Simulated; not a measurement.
System: VH₂, space group Fm-3m (No. 225), 3 atoms in the cell.

```cif
data_structure
_symmetry_space_group_name_H-M 'Fm-3m'
_symmetry_Int_Tables_number 225
_cell_length_a 4.1952
_cell_length_b 4.1952
_cell_length_c 4.1952
_cell_angle_alpha 90.000
_cell_angle_beta 90.000
_cell_angle_gamma 90.000
_cell_volume 73.83
loop_
_atom_site_label
_atom_site_type_symbol
_atom_site_symmetry_multiplicity
_atom_site_Wyckoff_symbol
_atom_site_fract_x
_atom_site_fract_y
_atom_site_fract_z
_atom_site_occupancy
V1 V 4 a 0.00000 0.00000 0.00000 1
H1 H 8 c 0.25000 0.25000 0.75000 1
```

Method: DFT, r2SCAN, all-electron LAPW, scalar-relativistic, no spin polarisation, 13×13×13 k mesh, Fermi-Dirac smearing of 0.05 eV.

What will the band structure and density of states look like? The path is Γ–X–U–K–Γ–L–W–X.

A metal: 2 bands cross the Fermi level along this path. Bands cross the Fermi level on Γ–X, K–Γ and L–W, and not on X–U, U–K, Γ–L and W–X. At K the nearest levels lie 3.06 eV below and 0.84 eV above the Fermi level. The density of states at the Fermi level is about 1.4 per eV and cell (mean within 0.25 eV), or 0.48 per atom.

The run has no spin polarisation, so a magnetic state may lie lower.

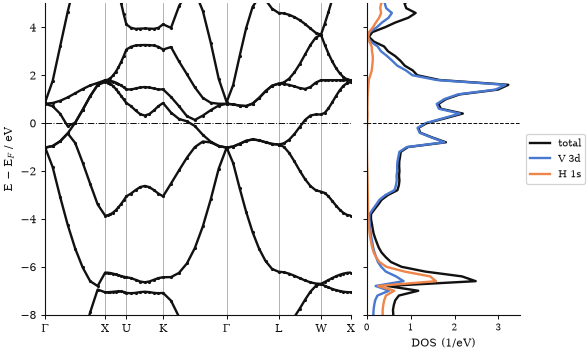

Band structure and density of states. Energies are counted from the Fermi level. The path runs straight from each named point to the next. The partial curves are projected on atomic shells.

Time and hardware: the run behind this (3 atoms in its input) took 16 s of wall time on one thread (processor not recorded). The program was a development build.
